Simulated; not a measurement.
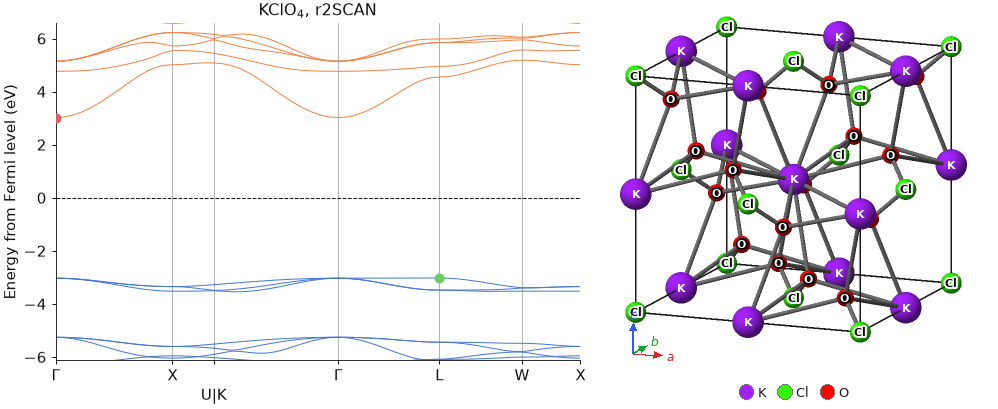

What does this figure show?

Band structure of KClO4, space group F-43m, 6 atoms in the cell, beside the structure. DFT r2SCAN, scalar-relativistic, plane waves, PAW, no spin polarisation, 6×6×6 k mesh, 500 eV cutoff, Gaussian smearing of 0.02 eV. Energies are counted from the Fermi level.

The bands leave a gap. The gap along this path is 6.04 eV, from the valence-band top at L to the conduction-band bottom at Γ; the smallest direct gap, at Γ, is only slightly larger at 6.05 eV. The top valence level at L is a single band, not degenerate (spin aside). The top valence band spans 0.4 eV and the lowest conduction band 2.2 eV. The direct gaps are 6.05 eV at Γ, 7.57 eV at L and 8.36 eV at X.

Cost: the r2SCAN single point behind this (6 atoms in its input) needed 1.9 min of wall time on one thread of Arm Neoverse V1, with a peak memory of 0.66 GiB. The host was shared, and the program was a development build.
